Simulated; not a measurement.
**SiGe: relaxation**

Aim: relax SiGe.

Method: DFT PBE, scalar-relativistic, plane waves, PAW.

## (1) The structure to begin with

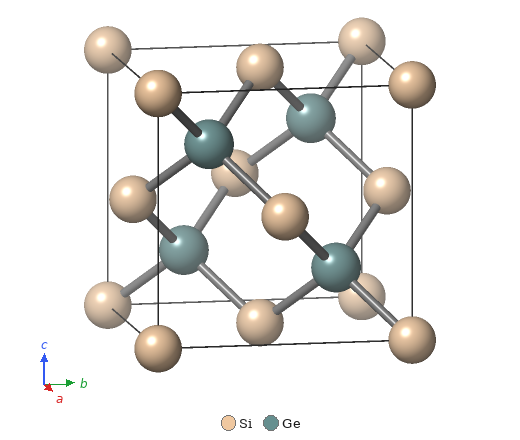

The starting structure, seen slightly off an axis (silicon light orange, germanium teal). Atoms on the faces are drawn again on the opposite ones. The cell drawn here is the conventional one.

As a file:

```cif
data_structure
_symmetry_space_group_name_H-M 'F-43m'
_symmetry_Int_Tables_number 216
_cell_length_a 5.5429
_cell_length_b 5.5429
_cell_length_c 5.5429
_cell_angle_alpha 90.000
_cell_angle_beta 90.000
_cell_angle_gamma 90.000
_cell_volume 170.30
loop_
_atom_site_label
_atom_site_type_symbol
_atom_site_symmetry_multiplicity
_atom_site_Wyckoff_symbol
_atom_site_fract_x
_atom_site_fract_y
_atom_site_fract_z
_atom_site_occupancy
Si1 Si 4 a 0.00000 0.00000 0.00000 1
Ge1 Ge 4 c 0.25000 0.25000 0.25000 1
```

The structure comes from the Materials Project (structure only).

## (2) Quick check of gap, pressure and forces

input.yaml reads:

```yaml
crystal:
  lattice:
    - [0.0, 2.77146216, 2.77146216]
    - [2.77146216, 0.0, 2.77146216]
    - [2.77146216, 2.77146216, 0.0]
  atoms:
    - { symbol: Si, position: [0.0, 0.0, 0.0] }
    - { symbol: Ge, position: [0.75, 0.75, 0.75] }
basis:
  ecutwfc: 420
kpoints:
  mp_grid: { grid: [6, 6, 6] }
hamiltonian:
  xc: pbe
scf:
  occupations: { method: gaussian, width: 0.1 }
output:
  forces: true
  stress: true
  eigenvalues: true
```

Run with:

```bash
> dft run input.yaml --threads 4 --pin off --max-ram 12288MiB --backend cpu --events-out ev --progress --plain --runs-dir out
```

Output, cut to the lines that bear on the results:

```text
Warning: RAYON_NUM_THREADS=4 ignored (pool sized by the plan → 4); use --threads N
[...]
Pseudopotentials: kind: paw
Pseudopotential: Si, paw, valence charge 4, recommended cutoff 420 eV (normal), Si.paw
Pseudopotential: Ge, paw, valence charge 14, recommended cutoff 420 eV (normal), Ge.paw
Functional definition: PBE
[...]
Crystal: 2 atoms, lattice volume = 42.575 Å³
Basis set: ecut = 420 eV, 869 PW (Γ), exchange–correlation on 54×54×54 points (8 copies of the dense FFT grid, shifted against one another)
Bands: 13, of which v1, the nominal top of the filled ones, is band 9 counted from 1 (8 counted from 0)
Symmetry: 24 space group operations
Space group: F-43m (ITA 216), of the structure as read, at distance tolerance 3.5e-5 Å
k-points: 16 of 216 (time reversal used)
[...]
SCF iter   1: F=—  HF=-4930.703053 eV  |F-HF|=—  |Δ(HF+E_count)|=         —  Δρ=9.29e-4  dr2=4.06e-4  ethr=1.77e-3  ⟨swp⟩=5.2  Hψ=1241  notcnv=0
[...]
SCF iter   6: F=-4930.702808 eV  HF=-4930.702808 eV  |F-HF|=3.63e-9  |Δ(HF+E_count)|=   1.28e-7  Δρ=5.25e-6  dr2=5.00e-9  ethr=5.56e-10  ⟨swp⟩=4.5  Hψ=851  notcnv=0
[...]
SCF converged after 6 iterations
Free energy (F): -4930.702808 eV
[...]
E sigma→0 (E₀):  -4930.702808 eV
Entropy (-TS):   -0.000000 eV (-0.000 meV/atom)
Fermi energy:    7.807692 eV
[...]
--- Forces (eV/Å), atoms counted from 1 ---
  atom   1  Si    -0.00000000     0.00000000     0.00000000
  atom   2  Ge     0.00000000    -0.00000000    -0.00000000
[...]
--- Stress (GPa, compression-positive) ---
        2.400804      -0.000000       0.000000
       -0.000000       2.400804       0.000000
       -0.000000       0.000000       2.400804
  P = ⅓ Tr σ = 2.4008 GPa (24.008 kbar)
--- Band table (eV; the first three rows and the last of 16) ---
  k-point 0: bands = ["-16.8246", "-16.8246", "-16.8246", "-16.7966", "-16.7966", "-4.9021", "7.5024", "7.5024", "7.5024", "9.1582", "10.0344", "10.0344", "10.0344"]
[...]
```

Wall time 0.33 s (4 threads of Intel Xeon Platinum 8488C (Sapphire Rapids), shared host); peak memory 0.36 GiB.

Read-out: pressure 2.4 GPa, largest force 0.00 eV/Å, gap on this mesh 0.61 eV. The gap decides the next run's mesh: 8×8×8 points and a smearing of 0.02 eV.

## (3) The relaxation

input.yaml: that of step 2 with these lines changed.

```diff
@@ -11,3 +11,3 @@
 kpoints:
-  mp_grid: { grid: [6, 6, 6] }
+  mp_grid: { grid: [8, 8, 8] }
 hamiltonian:
@@ -15,3 +15,3 @@
 scf:
-  occupations: { method: gaussian, width: 0.1 }
+  occupations: { method: gaussian, width: 0.02 }
 output:
@@ -20 +20,6 @@
   eigenvalues: true
+relax:
+  adjacent_minimum: "off"
+  f_tol: 0.005
+  max_steps: 80
+  cell: { stress_tol: 0.05 }
```

Run with:

```bash
> dft run input.yaml --threads 4 --pin off --max-ram 12288MiB --backend cpu --events-out ev --progress --plain --runs-dir out
```

Output:

```text
Warning: RAYON_NUM_THREADS=4 ignored (pool sized by the plan → 4); use --threads N
Engine: dft, x86_64-unknown-linux-gnu
[... 4 set-up lines as earlier in the session ...]
  parameter kappa = 0.804
  parameter beta = 0.06672455060314922
  exchange = pbe_x(kappa = kappa, mu = beta*pi^2/3)
  correlation = pbe_c(beta = beta)
Crystal: 2 atoms, lattice volume = 42.575 Å³
Basis set: ecut = 420 eV, 869 PW (Γ), exchange–correlation on 54×54×54 points (8 copies of the dense FFT grid, shifted against one another)
Bands: 13, of which v1, the nominal top of the filled ones, is band 9 counted from 1 (8 counted from 0)
[... 2 set-up lines as earlier in the session ...]
k-points: 29 of 512 (time reversal used)
Non-local potential: Si, projectors of the file, l = 0: 2, l = 1: 2, l = 2: 2
Non-local potential: Ge, projectors of the file, l = 0: 2, l = 1: 2, l = 2: 3, l = 3: 1
PAW form: soft (Blöchl's): semilocal exchange-correlation on the pseudo side does not see the compensation charge
PAW one-centre angular grid: Si, 110 points (default); XC on 64 Gauss nodes
PAW one-centre angular grid: Ge, 590 points (default); XC on 64 Gauss nodes
Initial density: superposition of atomic densities (neutral atoms: chi_scale 0, normalization atom), corrected by the library's trained network
Initial wavefunctions: pseudopotential atomic-orbital guess
Functional: x = pbe(κ = 0.804, μ = 0.2195149727645171), c = pbe(β = 0.06672455060314922)
SCF iter   1: F=—  HF=-4930.727871 eV  |F-HF|=—  |Δ(HF+E_count)|=         —  Δρ=1.16e-3  dr2=6.30e-4  ethr=1.77e-3  ⟨swp⟩=6.1  Hψ=2448  notcnv=0
preconditioner: auto → none  [insulator: Δε(μ)=0.596 eV  Ē_g=9.690 eV  σ=0.020 eV  W_gap=1.00  n_scr=14 (ndim 8)  ℏωp=16.1 eV  f_vac=0.003  D(μ)=0.00/eV (n_scr^D=0)  ε∞_Penn≈3.8]
SCF iter   2: F=—  HF=-4930.727606 eV  |F-HF|=—  |Δ(HF+E_count)|=   2.64e-4  Δρ=7.25e-4  dr2=1.08e-4  ethr=3.50e-6  ⟨swp⟩=2.1  Hψ=856  notcnv=0
SCF iter   3: F=—  HF=-4930.727602 eV  |F-HF|=—  |Δ(HF+E_count)|=   3.56e-6  Δρ=2.57e-4  dr2=1.62e-5  ethr=6.02e-7  ⟨swp⟩=3.0  Hψ=635  notcnv=0
SCF iter   4: F=—  HF=-4930.727601 eV  |F-HF|=—  |Δ(HF+E_count)|=   1.01e-6  Δρ=1.08e-4  dr2=5.17e-6  ethr=8.99e-8  ⟨swp⟩=3.0  Hψ=638  notcnv=0
SCF iter   5: F=—  HF=-4930.727602 eV  |F-HF|=—  |Δ(HF+E_count)|=   7.77e-7  Δρ=2.55e-5  dr2=2.20e-7  ethr=2.87e-8  ⟨swp⟩=3.0  Hψ=640  notcnv=0
SCF iter   6: F=-4930.727602 eV  HF=-4930.727602 eV  |F-HF|=1.12e-8  |Δ(HF+E_count)|=   7.39e-9  Δρ=7.88e-6  dr2=1.45e-8  ethr=5.56e-10  ⟨swp⟩=5.0  Hψ=1747  notcnv=0
SCF 1 converged in 6 iterations: F = -4930.727602 eV  dr2 = 1.45e-8
relax step   1: F+E_penalty+E_count = -4930.72760223 eV  Δ(F+E_penalty+E_count) = +0.000e0 eV  max|allowed force component| = 2.961e-16 eV/Å  Δτ_max = 0.0000 Å  P = +2.401 GPa  Ω = 42.575 Å³  (6 SCF iters, dr2 threshold 1.00e-7 eV, accepted)
Crystal: 2 atoms, lattice volume = 43.576 Å³
Initial density: handed on by an earlier stage of this run
Initial wavefunctions: those handed on with the density
iter 1 solved again at ethr=3.92e-6 eV; its pass at ethr=3.10e-3 eV (dr2=7.06e-4 eV) is discarded
SCF iter   1: F=—  HF=-4930.736540 eV  |F-HF|=—  |Δ(HF+E_count)|=         —  Δρ=1.13e-3  dr2=7.33e-4  ethr=3.92e-6  ⟨swp⟩=2.0  Hψ=2706  notcnv=0
preconditioner: auto → none  [insulator: Δε(μ)=0.626 eV  Ē_g=9.563 eV  σ=0.020 eV  W_gap=1.00  n_scr=14 (ndim 8)  ℏωp=15.9 eV  f_vac=0.009  D(μ)=0.00/eV (n_scr^D=0)  ε∞_Penn≈3.8]
SCF iter   2: F=—  HF=-4930.736454 eV  |F-HF|=—  |Δ(HF+E_count)|=   8.56e-5  Δρ=5.02e-4  dr2=1.29e-4  ethr=3.92e-6  ⟨swp⟩=1.0  Hψ=381  notcnv=0
SCF iter   3: F=—  HF=-4930.736453 eV  |F-HF|=—  |Δ(HF+E_count)|=   8.67e-7  Δρ=7.57e-5  dr2=1.54e-6  ethr=7.16e-7  ⟨swp⟩=2.0  Hψ=489  notcnv=0
SCF iter   4: F=—  HF=-4930.736454 eV  |F-HF|=—  |Δ(HF+E_count)|=   9.09e-7  Δρ=2.47e-5  dr2=2.05e-7  ethr=1.11e-9  ⟨swp⟩=6.7  Hψ=1950  notcnv=0
SCF iter   5: F=-4930.736454 eV  HF=-4930.736454 eV  |F-HF|=1.26e-8  |Δ(HF+E_count)|=   2.09e-7  Δρ=6.47e-6  dr2=1.82e-8  ethr=1.11e-9  ⟨swp⟩=5.0  Hψ=1595  notcnv=0
SCF 2 converged in 5 iterations: F = -4930.736454 eV  dr2 = 1.82e-8
relax step   2: F+E_penalty+E_count = -4930.73645429 eV  Δ(F+E_penalty+E_count) = -8.852e-3 eV  max|allowed force component| = 6.014e-17 eV/Å  Δτ_max = 0.0000 Å  P = +0.522 GPa  Ω = 43.576 Å³  energy of the carried Pulay correction = -1.571e-4 eV  (5 SCF iters, dr2 threshold 2.00e-7 eV, accepted)
Crystal: 2 atoms, lattice volume = 43.863 Å³
iter 1 solved again at ethr=3.36e-7 eV; its pass at ethr=3.10e-3 eV (dr2=6.05e-5 eV) is discarded
SCF iter   1: F=—  HF=-4930.736914 eV  |F-HF|=—  |Δ(HF+E_count)|=         —  Δρ=3.18e-4  dr2=5.79e-5  ethr=3.36e-7  ⟨swp⟩=2.0  Hψ=2622  notcnv=0
preconditioner: auto → none  [insulator: Δε(μ)=0.639 eV  Ē_g=9.530 eV  σ=0.020 eV  W_gap=1.00  n_scr=14 (ndim 8)  ℏωp=15.9 eV  f_vac=0.006  D(μ)=0.00/eV (n_scr^D=0)  ε∞_Penn≈3.8]
SCF iter   2: F=—  HF=-4930.736897 eV  |F-HF|=—  |Δ(HF+E_count)|=   1.69e-5  Δρ=1.41e-4  dr2=1.02e-5  ethr=3.22e-7  ⟨swp⟩=1.0  Hψ=377  notcnv=0
SCF iter   3: F=-4930.736898 eV  HF=-4930.736898 eV  |F-HF|=2.82e-8  |Δ(HF+E_count)|=   1.05e-6  Δρ=2.14e-5  dr2=1.57e-7  ethr=1.11e-9  ⟨swp⟩=4.0  Hψ=1938  notcnv=0
SCF 3 converged in 3 iterations: F = -4930.736898 eV  dr2 = 1.57e-7
relax step   3: F+E_penalty+E_count = -4930.73689784 eV  Δ(F+E_penalty+E_count) = -4.436e-4 eV  max|allowed force component| = 6.823e-17 eV/Å  Δτ_max = 0.0000 Å  P = +0.026 GPa  Ω = 43.863 Å³  energy of the carried Pulay correction = -2.014e-4 eV  (3 SCF iters, dr2 threshold 2.00e-7 eV, accepted)
Initial wavefunctions: pseudopotential atomic-orbital guess (no wavefunctions were taken with the density)
iter 1 solved again at ethr=2.96e-7 eV; its pass at ethr=3.10e-3 eV (dr2=5.33e-5 eV) is discarded
SCF iter   1: F=—  HF=-4930.731197 eV  |F-HF|=—  |Δ(HF+E_count)|=         —  Δρ=8.44e-4  dr2=8.80e-6  ethr=2.96e-7  ⟨swp⟩=2.3  Hψ=3331  notcnv=0
preconditioner: auto → none  [insulator: Δε(μ)=0.646 eV  Ē_g=9.532 eV  σ=0.020 eV  W_gap=1.00  n_scr=14 (ndim 8)  ℏωp=15.9 eV  f_vac=0.003  D(μ)=0.00/eV (n_scr^D=0)  ε∞_Penn≈3.8]
SCF iter   2: F=—  HF=-4930.735599 eV  |F-HF|=—  |Δ(HF+E_count)|=   4.40e-3  Δρ=4.22e-4  dr2=1.90e-6  ethr=4.89e-8  ⟨swp⟩=2.0  Hψ=521  notcnv=0
SCF iter   3: F=—  HF=-4930.736964 eV  |F-HF|=—  |Δ(HF+E_count)|=   1.36e-3  Δρ=1.35e-4  dr2=3.33e-7  ethr=1.06e-8  ⟨swp⟩=2.1  Hψ=496  notcnv=0
SCF iter   4: F=—  HF=-4930.737109 eV  |F-HF|=—  |Δ(HF+E_count)|=   1.45e-4  Δρ=1.74e-5  dr2=2.93e-8  ethr=1.85e-9  ⟨swp⟩=2.0  Hψ=638  notcnv=0
SCF iter   5: F=—  HF=-4930.737111 eV  |F-HF|=—  |Δ(HF+E_count)|=   1.85e-6  Δρ=1.77e-6  dr2=1.11e-9  ethr=1.63e-10  ⟨swp⟩=2.0  Hψ=638  notcnv=0
SCF iter   6: F=—  HF=-4930.737111 eV  |F-HF|=—  |Δ(HF+E_count)|=   4.70e-9  Δρ=4.73e-7  dr2=9.32e-11  ethr=6.15e-12  ⟨swp⟩=2.0  Hψ=493  notcnv=0
SCF iter   7: F=-4930.737111 eV  HF=-4930.737111 eV  |F-HF|=1.09e-11  |Δ(HF+E_count)|=  2.96e-10  Δρ=9.41e-8  dr2=7.30e-12  ethr=1.00e-12  ⟨swp⟩=5.9  Hψ=1451  notcnv=0
SCF 4 converged in 7 iterations: F = -4930.737111 eV  dr2 = 7.30e-12
relax step   4: F+E_penalty+E_count = -4930.73711083 eV  Δ(F+E_penalty+E_count) = -2.130e-4 eV  max|allowed force component| = 5.089e-17 eV/Å  Δτ_max = 0.0000 Å  P = +0.031 GPa  Ω = 43.863 Å³  stress off target by 3.15e-2 GPa  SCF on the basis re-selected at this cell (its energy is not comparable with the rows above)  (7 SCF iters)
basis re-selected at this cell: Δ(F+E_penalty+E_count) = -2.130e-4 eV, ΔP = +0.006 GPa vs the last step (what re-selecting the basis moved, of the pressure what is left beyond the Pulay correction that the steps carried, after the strain that the cell walked since its last selection, with what the two solves' SCF thresholds leave and, on support functions, any second-order correction that the steps lacked; it is no measure of the basis error at this ecutwfc). This SCF's stress stands 3.15e-2 GPa from its target on what of the cell is left free (relax.cell.stress_tol is 5.00e-2 GPa) and its largest allowed force component is 5.09e-17 eV/Å (relax.f_tol is 5.00e-3 eV/Å): within both
SCF converged after 7 iterations
Free energy (F): -4930.737111 eV
Harris-Foulkes:  -4930.737111 eV  (|F-HF|=1.09e-11)
Internal energy: -4930.737111 eV  (E = F + TS)
E sigma→0 (E₀):  -4930.737111 eV
Fermi energy:    7.463416 eV
--- Per-component energies (eV) ---
  E_band       = -156.580605
  E_kinetic    = 151.010660
  E_local      = -2669.768061  (includes V_loc(G=0)·N_el)
  E_nonlocal   = 444.694052
  E_hartree    = 1172.317636
  E_xc         = -130.393344
  E_vxc        = -110.892777  (∫ρ·V_xc dr)
  E_paw        = -2533.021685  (= ΣΔE_a)
  E_vpaw       = -316.260139  (= ΣTr[D̂ρ^β])
  E_aug_tail   = 0.000344  (compensation charges beyond the density's cutoff)
  E_ewald      = -1365.576713
  E_smearing   = -0.000000  (= −TS)
  E_closure    = 0.000000  (closes the sum)
  Σ components = -4930.737111   (vs F -4930.737111, Δ=0.00e0)
--- Forces (eV/Å), atoms counted from 1 ---
  atom   1  Si    -0.00000000     0.00000000     0.00000000
  atom   2  Ge     0.00000000    -0.00000000    -0.00000000
  max |Σ_I F_I| component: 8.33e-17 eV/Å
--- Stress (GPa, compression-positive) ---
        0.031467       0.000000      -0.000000
        0.000000       0.031467       0.000000
       -0.000000       0.000000       0.031467
  P = ⅓ Tr σ = 0.0315 GPa (0.315 kbar)
--- Band table (eV; the first three rows and the last of 29) ---
  k-point 0: bands = ["-17.1692", "-17.1692", "-17.1692", "-17.1439", "-17.1439", "-5.0463", "7.1434", "7.1434", "7.1434", "8.4956", "9.6658", "9.6658", "9.6658"]
  k-point 1: bands = ["-17.1692", "-17.1685", "-17.1685", "-17.1438", "-17.1438", "-4.8555", "5.2398", "6.8392", "6.8392", "8.8744", "10.0888", "10.0888", "10.8590"]
  k-point 2: bands = ["-17.1692", "-17.1667", "-17.1667", "-17.1436", "-17.1436", "-4.3016", "2.9094", "6.3394", "6.3394", "8.4175", "10.6655", "10.6655", "13.1219"]
  k-point 28: bands = ["-17.1702", "-17.1640", "-17.1586", "-17.1458", "-17.1416", "-1.4413", "-0.5559", "3.3533", "3.4196", "11.4437", "11.5716", "11.7007", "11.9780"]
--- Relaxed structure (3 steps of the walk, 3 accepted, 1 SCFs on fresh bases) ---
  F+E_penalty+E_count = -4930.73711083 eV   max|allowed force component| = 5.089e-17 eV/Å   (the final SCF, on the basis selected at the relaxed cell)
  cell:  # Å, volume = 43.8626 Å³
    - [-6.751367943586658e-34, 2.7991200888707244, 2.7991200888707244]
    - [2.7991200888707244, 8.814993616909371e-33, 2.7991200888707244]
    - [2.7991200888707244, 2.7991200888707244, 9.974190754393117e-33]
  atoms:
    - { symbol: Si, position: [1.0163128273295031e-33, -9.468213519565456e-34, -9.989399584862636e-34] }
    - { symbol: Ge, position: [0.7499999999999998, 0.7499999999999998, 0.7499999999999998] }
```

Wall time 2.2 s (4 threads of Intel Xeon Platinum 8488C (Sapphire Rapids), shared host); peak memory 0.41 GiB.

Relaxation path:

| step | energy from step 1 (eV/cell) | largest force component (eV/Å) | pressure (GPa) | volume (Å³) |
| --- | --- | --- | --- | --- |
| 1 | 0.0000 | 0.0000 | 2.40 | 42.58 |
| 2 | -0.0089 | 0.0000 | 0.52 | 43.58 |
| 3 | -0.0093 | 0.0000 | 0.03 | 43.86 |
| 4 | -0.0095 | 0.0000 | 0.03 | 43.86 |

Step 1 is the start. Step 4 repeats the geometry before it on a plane-wave basis chosen anew for that cell, so its energy need not be comparable with the rows above.

Lengths and angles in the start's conventional setting:

|  | before | after | change |
| --- | --- | --- | --- |
| a (Å) | 5.543 | 5.598 | +1.0 % |
| b (Å) | 5.543 | 5.598 | +1.0 % |
| c (Å) | 5.543 | 5.598 | +1.0 % |
| volume (Å³/atom) | 21.29 | 21.93 | +3.0 % |
| shortest distance (Å) | 2.400 | 2.424 | +1.0 % |
| space group (0.01 Å) | F-43m | F-43m | same |

The run keeps the 24 symmetry operations of the start, so it could not have lowered the symmetry.

## (4) A further run, with the input changed

input.yaml reads:

```yaml
crystal:
  lattice:
    - [0.0, 2.7991200889, 2.7991200889]
    - [2.7991200889, 0.0, 2.7991200889]
    - [2.7991200889, 2.7991200889, 0.0]
  atoms:
    - { symbol: Si, position: [0.0, 0.0, 0.0] }
    - { symbol: Ge, position: [0.75, 0.75, 0.75] }
basis:
  ecutwfc: 420
kpoints:
  mp_grid: { grid: [1, 1, 1] }
hamiltonian:
  xc: pbe
scf:
  occupations: { method: gaussian, width: 0.02 }
  max_iter: 100
output:
  forces: true
  eigenvalues: true
  stress: true
```

Run with:

```bash
> dft run input.yaml --threads 4 --pin off --max-ram 12288MiB --backend cpu --events-out ev --progress --plain --runs-dir out
```

Output, cut to the lines that bear on the results:

```text
Warning: RAYON_NUM_THREADS=4 ignored (pool sized by the plan → 4); use --threads N
[...]
[... 4 set-up lines as earlier in the session ...]
[...]
Crystal: 2 atoms, lattice volume = 43.863 Å³
Basis set: ecut = 420 eV, 869 PW (Γ), exchange–correlation on 54×54×54 points (8 copies of the dense FFT grid, shifted against one another)
Bands: 13, of which v1, the nominal top of the filled ones, is band 9 counted from 1 (8 counted from 0)
[... 2 set-up lines as earlier in the session ...]
k-points: 1
[...]
SCF iter   1: F=—  HF=-4912.967288 eV  |F-HF|=—  |Δ(HF+E_count)|=         —  Δρ=5.95e-2  dr2=1.36e0  ethr=1.77e-3  ⟨swp⟩=6.0  Hψ=84  notcnv=0
[...]
SCF iter   8: F=-4912.654667 eV  HF=-4912.654667 eV  |F-HF|=8.19e-12  |Δ(HF+E_count)|=   9.89e-9  Δρ=4.79e-7  dr2=1.22e-10  ethr=5.56e-10  ⟨swp⟩=4.0  Hψ=39  notcnv=0
[...]
SCF converged after 8 iterations
Free energy (F): -4912.654667 eV
[...]
E sigma→0 (E₀):  -4912.654667 eV
Fermi energy:    8.728143 eV
[...]
--- Forces (eV/Å), atoms counted from 1 ---
  atom   1  Si    -0.00000000    -0.00000000    -0.00000000
  atom   2  Ge     0.00000000     0.00000000    -0.00000000
[...]
--- Stress (GPa, compression-positive) ---
       40.172774      -0.000000       0.000000
        0.000000      40.172774       0.000000
        0.000000       0.000000      40.172774
  P = ⅓ Tr σ = 40.1728 GPa (401.728 kbar)
--- Band table (eV) ---
  k-point 0: bands = ["-15.7471", "-15.7471", "-15.7471", "-15.7405", "-15.7405", "-4.2910", "8.0098", "8.0098", "8.0098", "9.4461", "10.2930", "10.2930", "10.2930"]
```

Run time: 0.23 s. Hardware: 4 threads of Intel Xeon Platinum 8488C (Sapphire Rapids), shared host; peak memory 0.31 GiB.

## (5) Checking the result

The run converged and reported no error. It gives a pressure of 40 GPa, far from the sound run.

The suspect setting: kpoints.mp_grid.grid is [1, 1, 1]. Band dispersion is ignored when only one k-point is used.

The way back: set kpoints.mp_grid.grid to [8, 8, 8].

```csv
run,ending,energy change,pressure (GPa),gap (eV),force (eV/Å),cycles,time
step 3,converged,0,0.0,0.64,0.00,-,2.2 s
altered,converged,+9.04 eV/atom,40.2,1.44,0.00,8,0.23 s
```

Changing the k-point mesh moves the energy by +9.04 eV/atom, and the pressure goes from 0.0 to 40.2 GPa and the gap on the mesh goes from 0.64 to 1.44 eV. Sampling errors of the energy have no fixed sign. A gap read on a mesh depends on which points the mesh holds, and a coarse mesh shifts the density too.

## (6) Results

| quantity | value |
| --- | --- |
| relaxed cell (conventional) | a = 5.598 Å, b = 5.598 Å, c = 5.598 Å, α = 90.00°, β = 90.00°, γ = 90.00° |
| space group (0.01 Å) | F-43m (No. 216) |
| volume | 21.93 Å³/atom |
| formation energy (elements from runs with the same settings, not shown) | +0.03 eV/atom |
| gap on the mesh | 0.64 eV |
| step 4, run with mp_grid.grid [1, 1, 1] (against step 3) | converged, 8 SCF cycles; not a sound result |

Relaxation raised the volume by 3.0 %.

These are semilocal Kohn-Sham gaps, which aren't the measured quantity. Such gaps usually fall short of the measured ones.
